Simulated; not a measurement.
## Electronic structure of O in real space

Input file:

```
crystal:
  lattice:
    - [0.0, -3.606548178, 0.0]
    - [-2.0057619042, 0.0, 3.6538976902]
    - [-4.0990886026, 0.0, -3.9660773316]
  atoms:
    - { symbol: O, position: [0.5, 0.561838485, 0.4144497544], spin: 0.61 }
    - { symbol: O, position: [0.0, 0.061838485, 0.9144497544], spin: 0.61 }
    - { symbol: O, position: [0.5, 0.438161515, 0.5855502456], spin: 0.61 }
    - { symbol: O, position: [0.0, 0.938161515, 0.0855502456], spin: 0.61 }
basis:
  ecutwfc: 420
kpoints:
  mp_grid: { grid: [6, 6, 4] }
hamiltonian:
  xc: pbe
  dispersion: d3bj
scf:
  occupations: { method: gaussian, width: 0.05 }
output:
  forces: true
  stress: true
  eigenvalues: true
  populations: true
  write_density: true
  write_potential: true
  elf: true
  volumetric_format: npy
magnetization:
  spin_polarized: true
```

Run with:

```sh
dft run input.yaml --threads 1 --pin off --max-ram 2560MiB --backend cpu --events-out ev --progress --plain --runs-dir out
```

Below, planes, directions and counts refer to the conventional cell (a = 6.11 Å, b = 3.61 Å, c = 4.17 Å, α = 90.00°, β = 115.84°, γ = 90.00°).

Space group C2/m; spin-polarised.

Level of theory: DFT PBE+D3(BJ), scalar-relativistic, plane waves, PAW.

The density is the valence pseudo-density of a PAW calculation; it isn't the true density close to the nuclei.

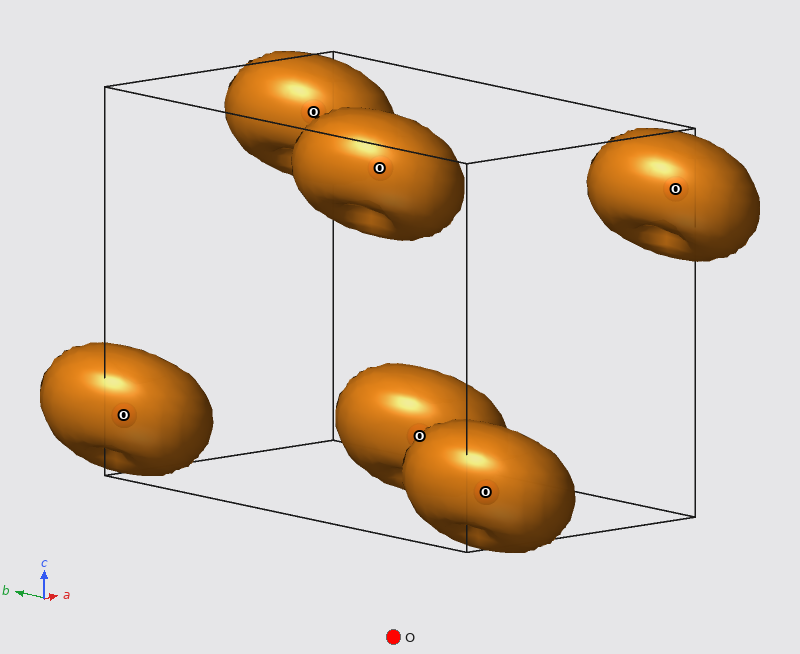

Figure 1. Isosurfaces of the spin density (up minus down) at +0.15 (orange) and −0.15 e/Å³ (purple), seen at an oblique angle.

**Where is the spin, and how is it ordered?**

The largest spin moments sit on O: +0.6 μB (×4) in one cell of 4 atoms: parallel moments (a ferromagnetic arrangement) in this solution. The cell of the calculation (4 atoms) carries 4.0 μB of net spin moment. Only one sign reaches the isovalue.

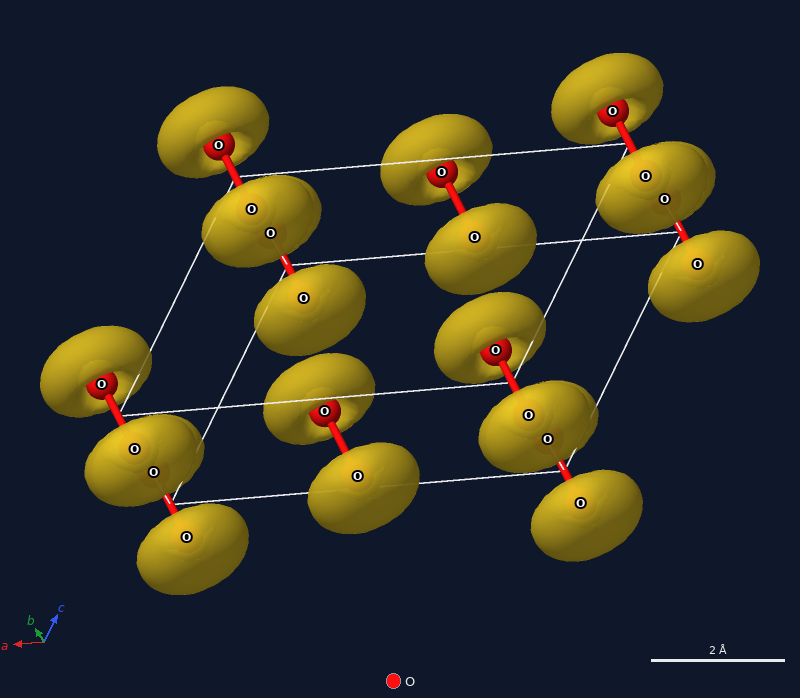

Figure 2. Isosurface of the electron localisation function at 0.8 (yellow), seen at an oblique angle. Only the valence region is drawn (cores and ρ < 0.01 e/Å³ removed). Sticks mark near contacts.

**Where are the electrons localised?**

The ELF exceeds this value in four lobes on O, pointing away from the bonds (non-bonding electrons, which may merge into one lobe), counted in one cell of 4 atoms. Regions shared between cells count once.


O–O (1.22 Å): the ELF peaks at about 0.75 between the atoms (inside overlapping PAW spheres, so only a guide); a covalent bond.

**Metal or insulator at this level of theory?**

It is gapped, with a Kohn–Sham gap of 1.6 eV on the k-point mesh (the band edges may lie off the mesh, which would make the gap smaller).

The PBE+D3(BJ) single point behind this (4 atoms in its input) needed 19 s on one thread of Arm Neoverse V1, with a peak memory of 0.38 GiB. The host was shared, and the program was a development build.
